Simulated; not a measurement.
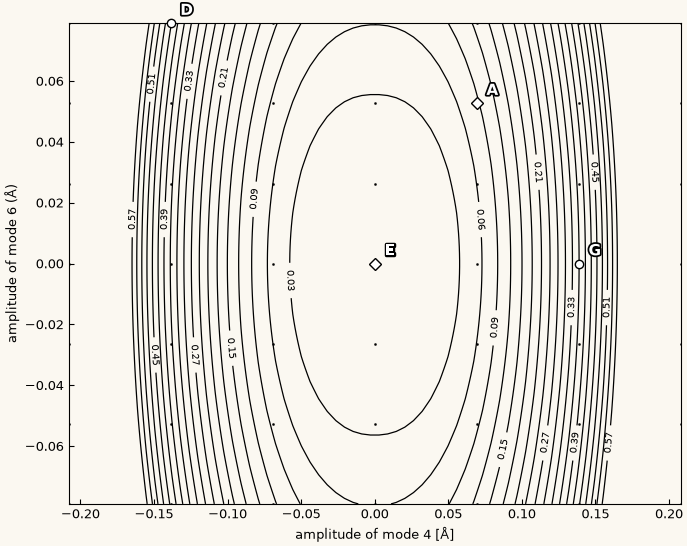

Re (P6_3/mmc, No. 194; 2 atoms in the cell). The energy is mapped over two normal modes frozen in (zone-centre modes of the 2-atom cell of this scan). Coordinates scanned: (1) amplitude of mode 4 (100 cm⁻¹), largest displacement; (2) amplitude of mode 6 (118 cm⁻¹), largest displacement. Nothing is relaxed (the cell and all other modes fixed). The grid has 7 × 7 points; 28 points were computed and 21 follow by symmetry. Points are written as (first, second). Energies are in eV per cell, from the lowest grid point. These are results of DFT PBEsol, scalar-relativistic, plane waves, PAW, not measurements. Settings: cutoff 420 eV, k-mesh 18×18×10 in the order of the run's cell vectors, gaussian smearing 0.15 eV, no spin polarisation.

The picture shows contour lines labelled in eV (none above 0.57), dots at the grid points, lettered points. Between grid points the surface is interpolated.

**Is E the lowest point of the computed grid?**

Yes. E, at (0.000 Å, 0.000 Å), has the lowest energy of the grid.

**What kind of point is each of E, G: minimum, saddle, maximum or slope?**

E: minimum; G: on a slope. (In these two coordinates alone; a stationary point may lie a little off the grid point.)

**Rank the lettered points by energy, lowest first.**

E (0.00 eV), A (0.09 eV), G (0.36 eV), D (0.45 eV).

The run behind this (2 atoms in its input) took 14 min of wall time on one thread of Arm Neoverse N1. Launch command: `dft run input.yaml --threads 1 --pin off --max-ram 2048MiB --backend cpu --events-out ev --progress --plain --runs-dir out`. The host was shared with other jobs. The program was a development build.
